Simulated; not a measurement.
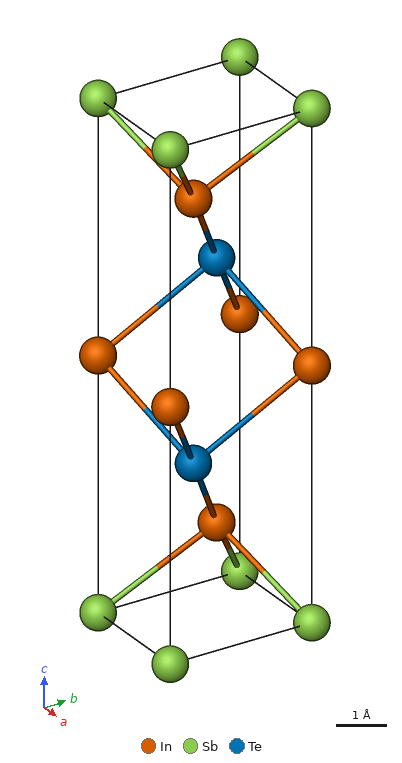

Ball-and-stick representation of a periodic structure, projected slightly off an axis. The conventional unit cell is outlined; an atom on or near a face, edge or corner is repeated at each equivalent position. Cell: a = 4.41 Å, b = 4.41 Å, c = 10.77 Å, α = 90.00°, β = 90.00°, γ = 120.00°.

The cell started as a structure listed in the Materials Project. Earlier steps of the study may have refined or changed the cell and positions. It was the input of a calculation with the program.

> Notes on the structure:

It has the composition In$_{3}$SbTe$_{2}$. Space group: P-3m1 (No. 164). Lattice: primitive hexagonal. Counting shared atoms by their share gives 3 In, 1 Sb, 2 Te, or 6 atoms. The Sb atoms are each bonded to six In in an octahedral arrangement at about 3.0 Å. Around each Te lie six In in an octahedral arrangement at about 3.1 Å. In takes two kinds of site: 1b with six Te in an octahedral arrangement at about 3.1 Å; 2d with three Sb and three Te in an octahedral arrangement (about 3.0 Å to Sb, 3.2 Å to Te). The bonds build a three-dimensional framework.

Computed with an electronic-structure code, DFT PBE, scalar-relativistic, plane waves, PAW. Settings: a kinetic-energy cutoff of 420 eV, the zone sampled with 12×12×4 points, Gaussian smearing of 0.1 eV, no spin polarisation.

> Classify it as metallic or gapped, with the value.

No gap: in this calculation bands cross the Fermi level.

> How are the electrons shared out in a Bader analysis?

In +0.52 to +0.62 e; Sb -0.46 e; Te -0.60 e.

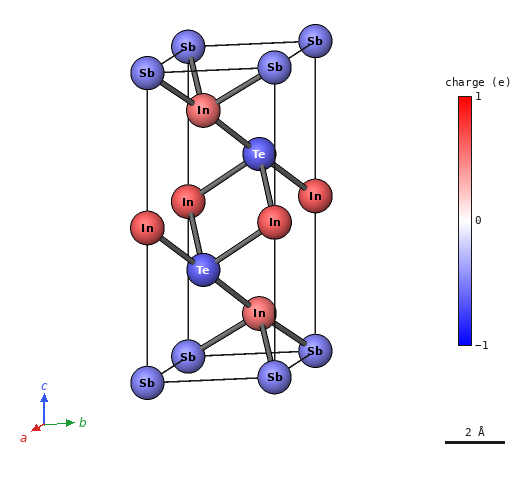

The atoms coloured by those charges. The run's cell of 6 atoms is drawn.

> Can this geometry be taken as optimised?

Yes. All forces vanish to within 0.01 eV/Å. The pressure is 0.0 GPa, close to zero.

The PBE single point behind this (6 atoms in its input) took 2.1 min (wall time) on one thread of Intel Xeon Platinum 8488C (Sapphire Rapids), with a peak memory of 1.1 GiB. Command: `dft run input.yaml --threads 1 --pin off --max-ram 2560MiB --backend cpu --events-out ev --progress --plain --runs-dir out`. The host was shared, and the program was a development build.
